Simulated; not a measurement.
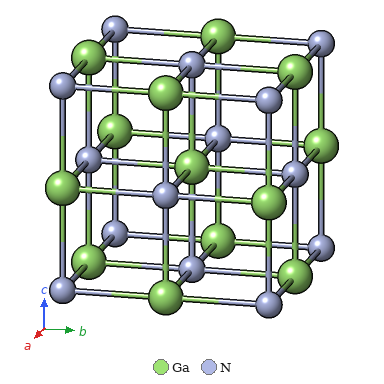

System: GaN, space group Fm-3m (No. 225). The picture shows the conventional cell.

Structure:
```
CELL_PARAMETERS angstrom
0.00000 2.09774 2.09774
2.09774 0.00000 2.09774
2.09774 2.09774 0.00000
ATOMIC_POSITIONS crystal
Ga 0.50000 0.50000 0.50000
N 0.00000 0.00000 0.00000
```

Input of one of the runs behind the figure:
```
crystal:
  lattice:
    - [0.0, 2.0977425113, 2.0977425113]
    - [2.0977425113, 0.0, 2.0977425113]
    - [2.0977425113, 2.0977425113, 0.0]
  atoms:
    - { symbol: Ga, position: [0.5, 0.5, 0.5] }
    - { symbol: "N", position: [0.0, 0.0, 0.0] }
basis:
  ecutwfc: 420
  ecutrho_ratio: 4
kpoints:
  mp_grid: { grid: [10, 10, 10] }
hamiltonian:
  xc: revpbe
  dispersion: d4
scf:
  occupations: { method: gaussian, width: 0.05 }
output:
  forces: true
  stress: true
  eigenvalues: true
```

Command:
```bash
dft run input.yaml --threads 4 --pin off --max-ram 8192MiB --backend cpu --events-out ev --progress --plain --runs-dir out
```

Computed with an electronic-structure code: plane-wave density functional theory, PAW datasets, Gaussian smearing 0.05 eV: equation of state, the given zero-pressure cell scaled in volume with shape and atoms relaxed (as far as symmetry leaves them free). Level: revPBE with D4, no spin polarisation. The state reached is without moments.

exact exchange fraction 0; fraction rule fixed; exchange screening 0 1/Å; wave cutoff 420 eV; k mesh 10×10×10.

V(given) is 9.23 Å³/atom.

What does the calculation give for the energy above the given cell and pressure against V/V(given)? The V/V(given) takes the values 0.96, 0.98, 1.00, 1.02, 1.04.

The energy above the given cell is 11.66 meV/atom at V/V(given) 0.96 and 10.06 meV/atom at 1.04; the lowest computed point is at V/V(given) 1.00 (0.00 meV/atom), and no other minimum shows. The pressure falls from 10.54 GPa at V/V(given) 0.96 to −8.40 GPa at 1.04, and changes sign near 1.00. The bulk modulus is 235 GPa. The bulk modulus pressure slope is 3.98. The gap on the k mesh is 0.845 eV.

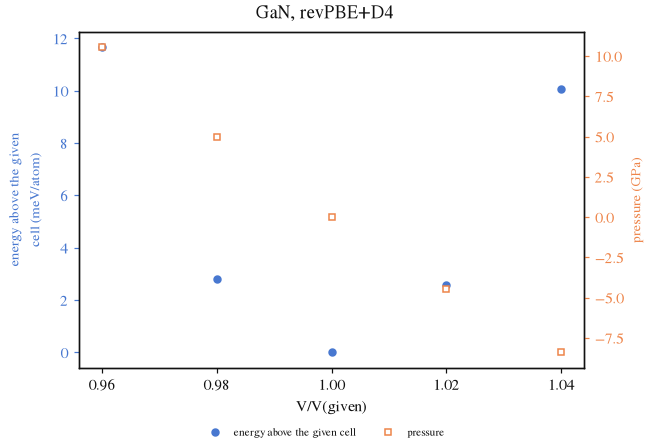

Time and hardware: 5 of the runs behind this (inputs of 2 atoms) needed 0.52 to 1.1 s of wall time each (median 0.53 s), on 4 threads of Arm Neoverse V2. The hosts were shared, so the times are rough. The program was a development build.
